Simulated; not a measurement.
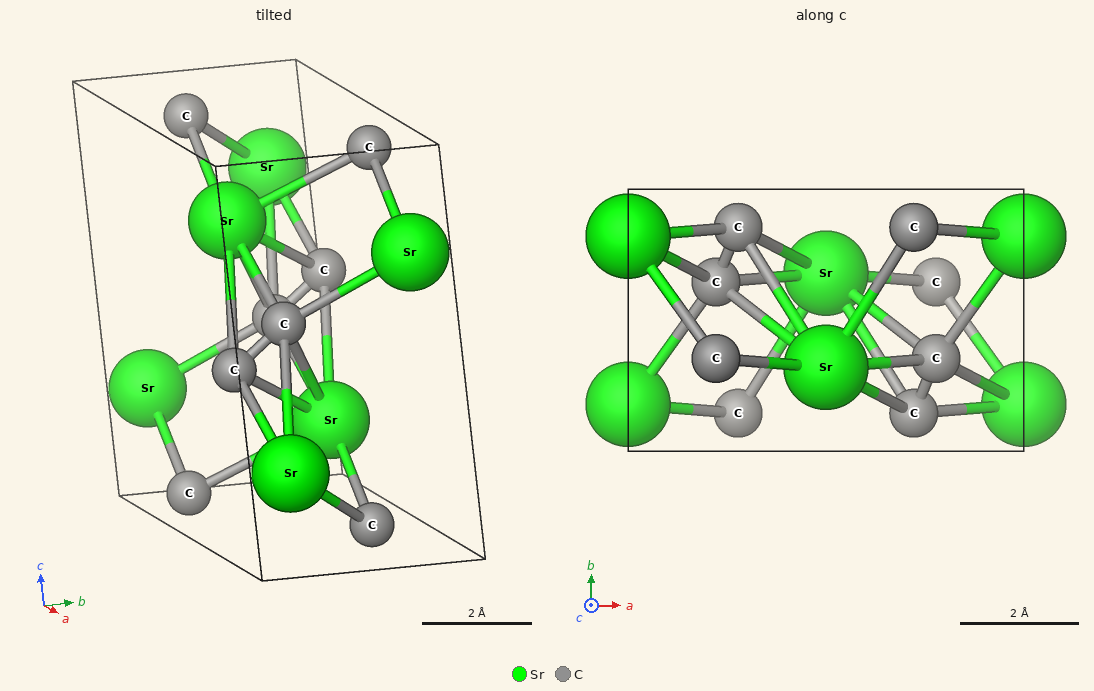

Shown here is a ball-and-stick view of the crystal, taken slightly off an axis and along the c axis. The frame is the conventional unit cell; atoms at its boundary are shown with their periodic copies.

SrC$_{2}$, space group C2/c (No. 15), a = 7.040 Å, b = 4.455 Å, c = 7.721 Å, α = 90.00°, β = 107.32°, γ = 90.00°. The initial geometry was a structure listed in the Materials Project. Earlier steps of the study, as a rule a relaxation of our own, may have changed the cell and positions, so they can lie some per cent off the listed ones. It was run through an electronic-structure code as a DFT input.

This one geometry was computed with an electronic-structure code (DFT, plane waves, PAW) at three levels of theory: PBE, HSE06 and r2SCAN. It was relaxed beforehand with r2SCAN.

**How does the band gap change with the level of theory?**

PBE: a gap of 2.20 eV, indirect; r2SCAN: a gap of 2.53 eV, indirect; HSE06: a gap of 3.48 eV, indirect.

**Collect the results in a table.**

| level | cutoff (eV) | k-mesh of the run's cell | gap (eV) | pressure (GPa) |
| --- | --- | --- | --- | --- |
| PBE | 420 | 8×8×4 | 2.20 | 1.1 |
| HSE06 | 420 | 4×4×2 | 3.48 | -0.3 |
| r2SCAN | 500 | 8×8×4 | 2.53 | 0.0 |

Gaps are taken on the k-mesh, the band path or extra points of each run.

Wall time of the runs with 6 atoms in the input: PBE single point, 7.1 s; r2SCAN single point, 16 s; HSE06 single point, 57 s. They ran on 4 threads of Arm Neoverse N1. Launch command: `dft run input.yaml --threads 4 --pin off --max-ram 4608MiB --backend cpu --events-out ev --progress --plain --runs-dir out`. This isn't a like-for-like benchmark. The hosts were shared with other jobs. The program was a development build.
